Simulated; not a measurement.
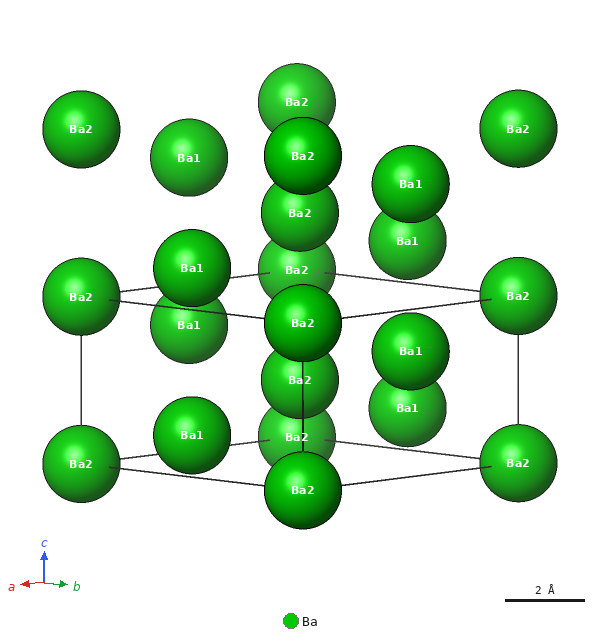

The starting point is a symmetric starting cell of Ba (made from another compound by putting Ba in place of Sr). Style: spheres-only. Shown: the conventional cell (2 times the calculation's cell), repeated 1 × 1 × 2 with one cell outlined, from a free direction. Lengths and directions refer to the drawn axes.

These are results of an electronic-structure code, DFT PBE, scalar-relativistic, plane waves, PAW, not measurements. Settings: plane-wave cutoff 420 eV; k-point mesh 10 × 10 × 10; occupations gaussian; smearing width 0.1 eV; no spin polarisation.

Change: The cell is strained by +8.9 % along c and +2.9 % across it (volume +15.4 %), the atoms keeping their fractional coordinates. No relaxation follows. The starting cell wasn't computed here and needn't be at equilibrium, so pressure and forces aren't due to the change alone.

The input:
```yaml
crystal:
  lattice:
    - [-4.0492882213, 4.0492882213, 2.3365718814]
    - [4.0492882213, -4.0492882213, 2.3365718814]
    - [4.0492882213, 4.0492882213, -2.3365718814]
  atoms:
    - { symbol: Ba, position: [0.75, 0.25, 0.5] }
    - { symbol: Ba, position: [0.0, 0.0, 0.0] }
basis:
  ecutwfc: 420
kpoints:
  mp_grid: { grid: [10, 10, 10] }
hamiltonian:
  xc: pbe
scf:
  occupations: { method: gaussian, width: 0.1 }
output:
  forces: true
  stress: true
  eigenvalues: true
```

Command:
```bash
dft run input.yaml --threads 1 --pin off --max-ram 1331MiB --backend cpu --events-out ev --progress --plain --runs-dir out
```

Predict the response.

Answer. Near-neighbour distances before and after: Ba–Ba 4.290 → 4.673 Å, Ba–Ba 4.078 → 4.214 Å. The space group stays I4_1/amd (No. 141). The pressure is −1.3 GPa (not all of it need come from the change, since the unchanged cell can be under pressure at this level too). The principal stresses (compression positive) are −2.1 GPa along c and −0.9 GPa across it. All forces vanish by symmetry.

Drawn alike, the variant:

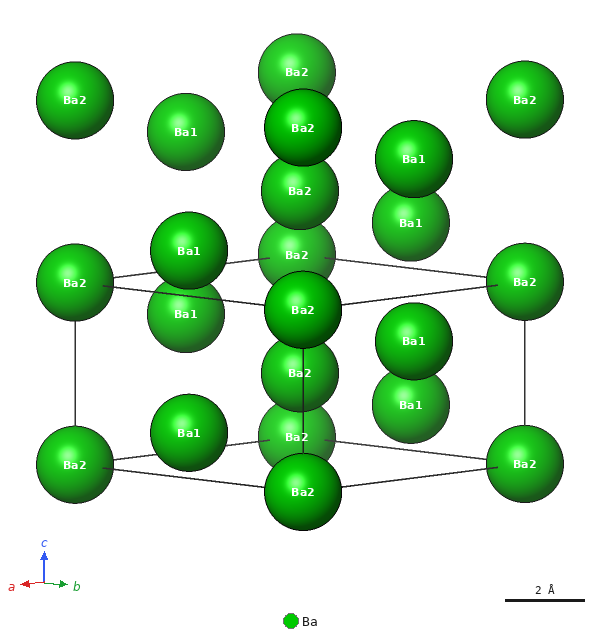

Cost: the PBE single point behind this (2 atoms in its input) needed 27 s of wall time on one thread (processor not recorded). The program was a development build.
